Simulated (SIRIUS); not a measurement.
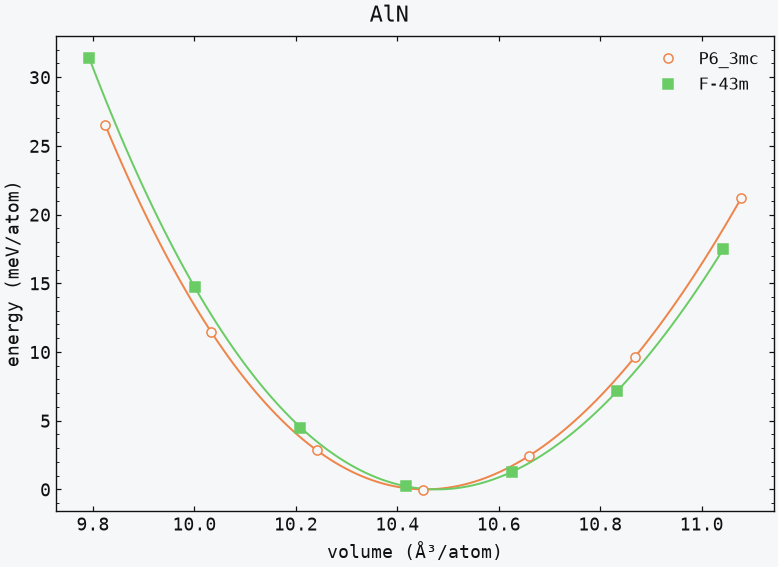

Figure. Energy against volume, with one curve for each structure, for AlN. Each energy curve has its own zero, so the curves don't rank the structures.

Settings that differ: P6_3mc: k mesh 10×10×6; F-43m: k mesh 10×10×10.

The fitted equilibrium volumes, smallest first, are P6_3mc 10.455, F-43m 10.478 Å³/atom. The fitted bulk moduli, smallest first, are F-43m 200.8, P6_3mc 201.4 GPa.

Calculation (SIRIUS 7.12.0): all-electron LAPW DFT, no spin polarisation; energies at scaled volumes of the given cell, shape and fractions fixed, counted from the fit's minimum, third-order Birch-Murnaghan fit. Level: PBEsol.

- occupations: Fermi–Dirac
- smearing width: 0.05 eV
- potentials: all electron FP LAPW

Caveats: the atomic fractions, and in a volume scan the shape, are frozen while scaling, which makes layered, chain and framework solids too stiff.

Time and hardware: of two timed runs behind this (PBEsol equation of state; inputs of 2 to 4 atoms), the shorter took 6.3 min of wall time and the longer 45 min, on 1 to 2 threads of Arm Neoverse V2 or Intel Xeon at 2.5 GHz (Skylake/Cascade Lake). The hosts were shared with other jobs.
